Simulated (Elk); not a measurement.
# Field-gradient calculation, with input and output: SiC (part 1 of 2)

System: SiC (F-43m, 2 atoms in the cell).
Method: DFT, PBE, all-electron APW+lo, Dirac cores, scalar-relativistic bands, no spin polarisation (Elk 11.2.3 (patched build)).

The structure derives from an entry of the Crystallography Open Database. The run did not end well. It belongs to a series of runs on one base structure; here: linear mixing, beta0 = 0.8.

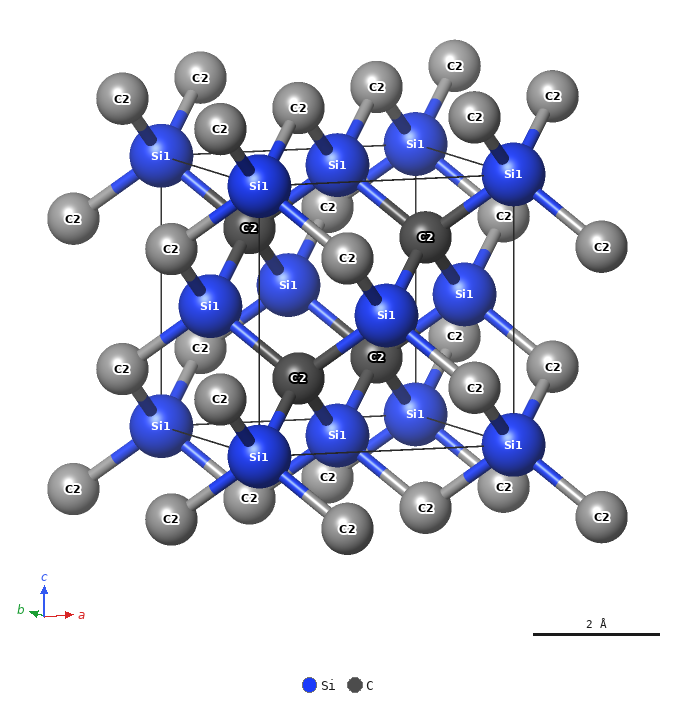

The structure (ball-and-stick view of the cell 4 times as large as that of the calculation, set on its symmetry axes, seen slightly off an axis; neighbours outside the cell are drawn fainter; atoms are numbered from 1 in the order of the input). Near neighbours in the crystal (not all of them lie inside the picture): Si has 4 C at 1.88 Å; C has 4 Si at 1.88 Å.

**The input (elk.in)**
```
tasks
  0
  110
  115

xctype
  20

rgkmax
  8.0

gmaxvr
  16.0

lmaxapw
  10

lmaxo
  7

lmaxi
  3

nrmtscf
  2.0

nempty
  8

epspot
  1e-06

epsengy
  1e-05

maxscl
  60

hmaxvr
  6.0

lradstp
  4

swidth
  0.003

mixtype
  0

beta0
  0.8

tforce
  .true.

sppath
  './'

avec
  0.00000000000 4.10826459494 4.10826459494
  4.10826459494 0.00000000000 4.10826459494
  4.10826459494 4.10826459494 0.00000000000

atoms
  2
  'Si.in'
  1
  0.000000000000 0.000000000000 0.000000000000   0.000 0.000 0.000
  'C.in'
  1
  0.750000000000 0.750000000000 0.750000000000   0.000 0.000 0.000

ngridk
  13 13 13
```

Hardware: 1 CPU thread, shared host.

**Standard output**
```
┌─────────────────────────────────┐
│ Elk code version 11.2.3 started │
└─────────────────────────────────┘

┌──────────────────┐
│ Current task : 0 │
└──────────────────┘

Warning(linengy): could not find 1 linearisation energies in s.c. loop 1

Warning(linengy): could not find 1 linearisation energies in s.c. loop 2

Warning(linengy): could not find 1 linearisation energies in s.c. loop 3

Warning(linengy): could not find 1 linearisation energies in s.c. loop 4

Warning(linengy): could not find 1 linearisation energies in s.c. loop 5

Warning(linengy): could not find 1 linearisation energies in s.c. loop 6

Warning(linengy): could not find 1 linearisation energies in s.c. loop 7

Warning(linengy): could not find 1 linearisation energies in s.c. loop 8

Warning(linengy): could not find 1 linearisation energies in s.c. loop 9

Warning(linengy): could not find 1 linearisation energies in s.c. loop 10

Warning(linengy): could not find 1 linearisation energies in s.c. loop 11

Warning(linengy): could not find 1 linearisation energies in s.c. loop 12

Warning(linengy): could not find 1 linearisation energies in s.c. loop 13

Warning(linengy): could not find 1 linearisation energies in s.c. loop 14

Warning(linengy): could not find 1 linearisation energies in s.c. loop 15

Warning(linengy): could not find 1 linearisation energies in s.c. loop 16

Warning(linengy): could not find 1 linearisation energies in s.c. loop 17

Warning(linengy): could not find 1 linearisation energies in s.c. loop 18

Warning(linengy): could not find 1 linearisation energies in s.c. loop 19

Warning(linengy): could not find 1 linearisation energies in s.c. loop 20

Warning(linengy): could not find 1 linearisation energies in s.c. loop 21

Warning(linengy): could not find 1 linearisation energies in s.c. loop 22

Warning(linengy): could not find 1 linearisation energies in s.c. loop 23

Warning(linengy): could not find 1 linearisation energies in s.c. loop 24

Warning(linengy): could not find 1 linearisation energies in s.c. loop 25

Warning(linengy): could not find 1 linearisation energies in s.c. loop 26

Warning(linengy): could not find 1 linearisation energies in s.c. loop 27

Warning(linengy): could not find 1 linearisation energies in s.c. loop 28

Warning(linengy): could not find 1 linearisation energies in s.c. loop 29

Warning(linengy): could not find 1 linearisation energies in s.c. loop 30

Warning(linengy): could not find 1 linearisation energies in s.c. loop 31

Warning(linengy): could not find 1 linearisation energies in s.c. loop 32

Warning(linengy): could not find 1 linearisation energies in s.c. loop 33

Warning(linengy): could not find 1 linearisation energies in s.c. loop 34

Warning(linengy): could not find 1 linearisation energies in s.c. loop 35

Warning(linengy): could not find 1 linearisation energies in s.c. loop 36

Warning(linengy): could not find 1 linearisation energies in s.c. loop 37

Warning(linengy): could not find 1 linearisation energies in s.c. loop 38

Warning(linengy): could not find 1 linearisation energies in s.c. loop 39

Warning(linengy): could not find 1 linearisation energies in s.c. loop 40

Warning(linengy): could not find 1 linearisation energies in s.c. loop 41

Warning(linengy): could not find 1 linearisation energies in s.c. loop 42

Warning(linengy): could not find 1 linearisation energies in s.c. loop 43

Warning(linengy): could not find 1 linearisation energies in s.c. loop 44

Warning(linengy): could not find 1 linearisation energies in s.c. loop 45

Warning(linengy): could not find 1 linearisation energies in s.c. loop 46

Warning(linengy): could not find 1 linearisation energies in s.c. loop 47

Warning(linengy): could not find 1 linearisation energies in s.c. loop 48

Warning(linengy): could not find 1 linearisation energies in s.c. loop 49

Warning(linengy): could not find 1 linearisation energies in s.c. loop 50

Warning(linengy): could not find 1 linearisation energies in s.c. loop 51

Warning(linengy): could not find 1 linearisation energies in s.c. loop 52

Warning(linengy): could not find 1 linearisation energies in s.c. loop 53

Warning(linengy): could not find 1 linearisation energies in s.c. loop 54

Warning(linengy): could not find 1 linearisation energies in s.c. loop 55

Warning(linengy): could not find 1 linearisation energies in s.c. loop 56

Warning(linengy): could not find 1 linearisation energies in s.c. loop 57

Warning(linengy): could not find 1 linearisation energies in s.c. loop 58

Warning(linengy): could not find 1 linearisation energies in s.c. loop 59

Warning(gndstate): failed to reach self-consistency after 60 loops

Warning(linengy): could not find 1 linearisation energies in s.c. loop 60

Warning(gndstate): core states of species 1 leak from the muffin-tin :   0.1134791085E-01

Warning(wrtlin): forces by the species files' one radial function for each l
 from d on can be 45 meV/Angstrom off; nxlo 2 with lorbcnd mends it

Warning(gndstate): forces or DFT+U at lmaxo under 8 : 7
 silicon's forces are 2 per cent off at 6: type lmaxo 8 and lmaxapw 10

Warning(gndstate): forces can be off the total's slope: 2 to 8 per cent in diamond at rgkmax 7
 and under, 4e-4 Ha/bohr in iron by PBE: check them with a larger rgkmax

┌────────────────────┐
│ Current task : 110 │
└────────────────────┘

Warning(linengy): could not find 1 linearisation energies in s.c. loop 1

Info(mossbauer):
 Mossbauer parameters written to MOSSBAUER.OUT

┌────────────────────┐
│ Current task : 115 │
└────────────────────┘

Info(writeefg): electric field gradient written to EFG.OUT

┌──────────────────┐
│ Elk code stopped │
└──────────────────┘
```

**INFO.OUT (set-up, first and last loops)**
```
┌─────────────────────────┐
│ Elk code version 11.2.3 │
└─────────────────────────┘

All units are atomic (Hartree, Bohr, etc.)

┌─────────────────────────────────────────────────┐
│ Ground-state run starting from atomic densities │
└─────────────────────────────────────────────────┘

Lattice vectors :
   0.000000000       4.108264595       4.108264595
   4.108264595       0.000000000       4.108264595
   4.108264595       4.108264595       0.000000000

Reciprocal lattice vectors :
 -0.7647006616      0.7647006616      0.7647006616
  0.7647006616     -0.7647006616      0.7647006616
  0.7647006616      0.7647006616     -0.7647006616

Unit cell volume      :    138.6772484
Brillouin zone volume :    1.788687158

Muffin-tin inner radius fraction :   0.1000000000E-01

Nuclei treated as point charges

Species : 1 (Si)
 parameters loaded from : Si.in
 name : silicon
 nuclear charge    :   -14.00000000
 electronic charge :    14.00000000
 atomic mass :    51196.73458
 muffin-tin radius :    1.780000000
 number of radial points in muffin-tin :    797
 inner part over the whole radius :   0.9483243074E-02
 number on inner part of muffin-tin    :    561
 approximate nuclear radius :   0.5963282101E-04
 number of mesh points to nuclear radius :    275
 atomic positions (lattice), magnetic fields (Cartesian) :
  1 :   0.00000000  0.00000000  0.00000000    0.00000000  0.00000000  0.00000000

Species : 2 (C)
 parameters loaded from : C.in
 name : carbon
 nuclear charge    :   -6.000000000
 electronic charge :    6.000000000
 atomic mass :    21894.16674
 muffin-tin radius :    1.460000000
 number of radial points in muffin-tin :    597
 inner part over the whole radius :   0.9479686182E-02
 number on inner part of muffin-tin    :    413
 approximate nuclear radius :   0.4747601631E-04
 number of mesh points to nuclear radius :    189
 atomic positions (lattice), magnetic fields (Cartesian) :
  1 :   0.75000000  0.75000000  0.75000000    0.00000000  0.00000000  0.00000000

Total number of atoms per unit cell :    2
Total muffin-tin volume :    36.65982273
 ratio of muffin-tin to unit cell volume :   0.2643535485

Spin treatment :
 spin-unpolarised

Number of Bravais lattice symmetries :   48
Number of crystal symmetries         :   24
Crystal has no inversion symmetry
Complex Hermitian eigensolver will be used

k-point grid :     13    13    13
k-point offset :    0.000000000       0.000000000       0.000000000
k-point set is reduced with full crystal symmetry group
Total number of k-points :      140

Muffin-tin radius times maximum |G+k| :    8.000000000
 using average radius
Maximum |G+k| for APW functions       :    4.938271605
Maximum (1/2)|G+k|²                   :    12.19326322
Maximum |G| for potential and density :    16.00000000
Constant for pseudocharge density :    7
 order of it for each species :   14  14
 order of it for pair densities of each species (exact exchange by exxq0 0: 15) :   14  10
Radial integration step length :    4

G-vector grid sizes :     30    30    30
Number of G-vectors :     9577

Maximum angular momentum used for
 APW functions            :   10
 outer part of muffin-tin :    7
 inner part of muffin-tin :    3

Total nuclear charge    :   -20.00000000
Total core charge       :    12.00000000
Total valence charge    :    8.000000000
Total excess charge     :    0.000000000
Total electronic charge :    20.00000000

Effective Wigner radius, rₛ :    1.182938601

Number of empty states         :     16
Total number of valence states :     21
Total number of core states    :     12

Third-order local-orbitals added for an l without core states : T
Total number of local-orbitals :     12

Exchange-correlation functional :     20     0     0
 Perdew-Burke-Ernzerhof, Phys. Rev. Lett. 77, 3865 (1996)
 gradient requirement :    1
 generalised gradient approximation (GGA)

Smearing type :    3
 Fermi-Dirac
Smearing width :   0.3000000000E-02
Effective electronic temperature (K) :    947.3250744

Mixing type :    0
 Linear mixing

Kohn-Sham potential initialised from atomic data

┌──────────────────────────────┐
│ Self-consistent loop started │
└──────────────────────────────┘

┌─────────────────┐
│ Loop number : 1 │
└─────────────────┘

Energies :
 Fermi                       :     0.22881005798375
 sum of occupied eigenvalues :     -176.72566776913
 electron kinetic            :      327.65708040581
 core electron kinetic       :      316.93340550293
 Coulomb                     :     -630.96189468354
 Coulomb potential           :     -469.83846894470
 nuclear-nuclear             :     -72.926975608903
 electron-nuclear            :     -647.91282266467
 Hartree                     :      89.877903590031
 Madelung                    :     -396.04266021119
 xc potential                :     -34.544279230231
 exchange                    :     -25.752664477052
 correlation                 :    -0.76298034785559
 electron entropic           :    -0.64747917397493E-11
 total energy                :     -329.82045910265

Density of states at Fermi energy :   0.3333483309E-07
 (states/Hartree/unit cell)

Estimated indirect band gap :   0.1383013660
 from k-point 1 to k-point 64
Estimated direct band gap   :   0.2300791286
 at k-point 64

Charges :
 core                        :    12.00000000
 valence                     :    8.000000000
 interstitial                :    3.986891079
 muffin-tins (core leakage)
  species : 1 (Si)
   atom 1                    :    11.12591427     (  0.1183785591E-01)
  species : 2 (C)
   atom 1                    :    4.887194653     (  0.6934971259E-04)
 total in muffin-tins        :    16.01310892
 total calculated charge     :    19.98798791
 total charge                :    20.00000000
 error                       :   0.1201209101E-01
```

Run time: the Elk run behind this (2 atoms in its input) lasted 12 min of wall time on one thread (processor not recorded).
